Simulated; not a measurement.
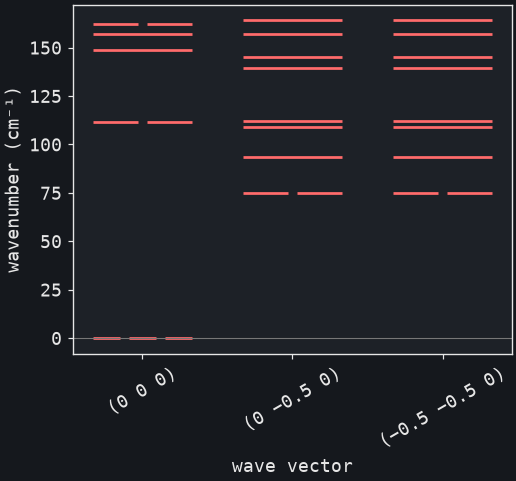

The plot gives the computed phonon frequencies at several wave vectors (in fractions of the reciprocal vectors of the given cell). Imaginary frequencies are drawn as negative.

Computed with an electronic-structure code: harmonic phonon frequencies at the irreducible points of a q mesh with atoms at rest in the given cell, q in fractions of the reciprocal cell vectors, no long-range term at q = 0, imaginary frequencies are negative, the first points where there are many; plane waves with PAW datasets. Level: PBE, no spin polarisation.

> For which of these solids was it computed?
A. Cd₄SeS₃, I-42m (No. 121), 26.9 Å³/atom
B. Te₂Pt, P-3m1 (No. 164), 26.0 Å³/atom
C. BN, P6_3/mmc (No. 194), 11.6 Å³/atom

B, Te₂Pt: modes from 0.0 to 164.0 cm⁻¹. The others give: Cd₄SeS₃, modes from 0.0 to 274.2 cm⁻¹; BN, modes from 0.0 to 1430.7 cm⁻¹.

For BN, limits of the calculation: vibrations at or below zero.

For Cd₄SeS₃, limits of the calculation: response not fully shown to be converged on the k mesh.

For Te₂Pt, limits of the calculation: levels loosely converged; metal sensitive to the k mesh; narrow smearing for a metal.

Timing: 3 timed runs behind this (PBE phonon) took 1.9 to 40 min of wall time each, on 1 to 4 threads of Arm Neoverse V2 or Intel Xeon 6975P-C (Granite Rapids). Launch command of the longest: `dft run input.yaml --threads 4 --pin off --max-ram 8192MiB --backend cpu --events-out ev --progress --plain --runs-dir out`. The hosts were shared with other jobs. The program was a development build.
